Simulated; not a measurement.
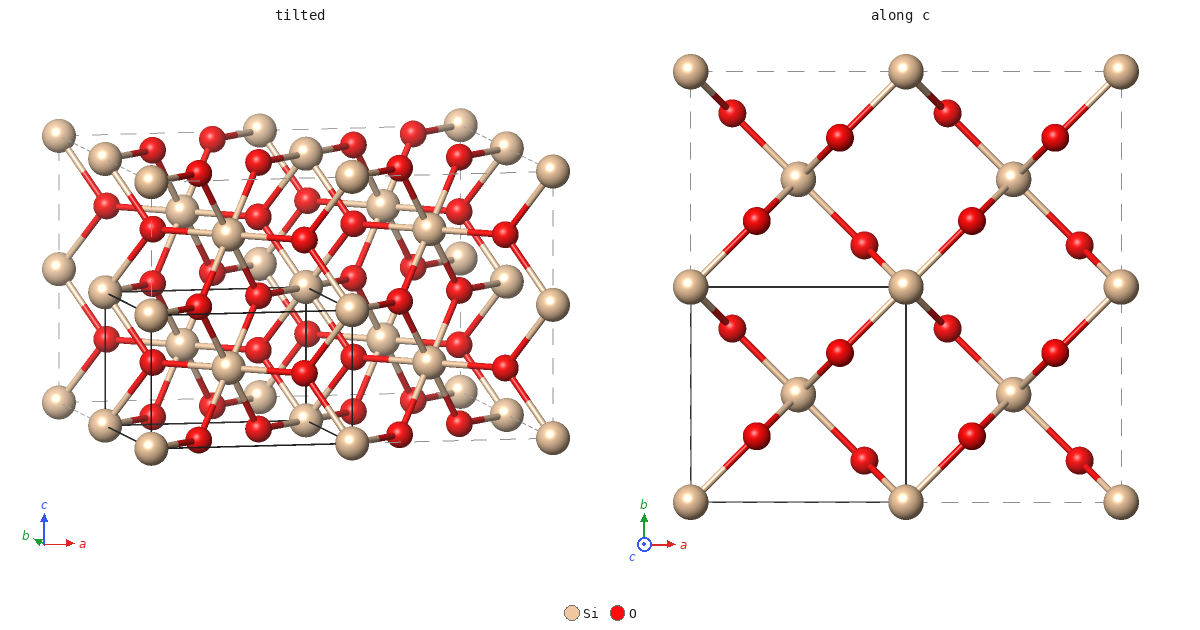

The figure gives a ball-and-stick picture of the atoms, viewed slightly off an axis and along the c axis. A block of 2×2×2 cells is shown, with one conventional unit cell in solid outline. Cell: a = 4.096 Å, b = 4.096 Å, c = 2.668 Å, α = 90.00°, β = 90.00°, γ = 90.00°.

- Formula: SiO2.
- The structure has P4_2/mnm (No. 136) symmetry and a primitive tetragonal lattice.
- The arrangement is known as rutile.
- Counting shared atoms by their share gives 2 Si, 4 O, or 6 atoms.
- Si bonds to six O in a distorted octahedral arrangement at about 1.7 Å. O is surrounded by three Si at about 1.7 Å.
- The bonds build a three-dimensional framework.

Starting structure: a structure as deposited in the Crystallography Open Database. The cell was then strained or its atoms displaced on purpose. The program was used for an electronic-structure calculation on it.

At this level of theory the cell isn't at rest (compressed, at 25 GPa), so its distances can differ from those at equilibrium, the more so the softer the solid.

The run behind this (6 atoms in its input) needed 1.5 s of wall time on 2 threads of Intel Xeon Platinum 8488C (Sapphire Rapids), with a peak memory of 0.4 GiB. The host was shared, so the time is rough. The program was a development build.
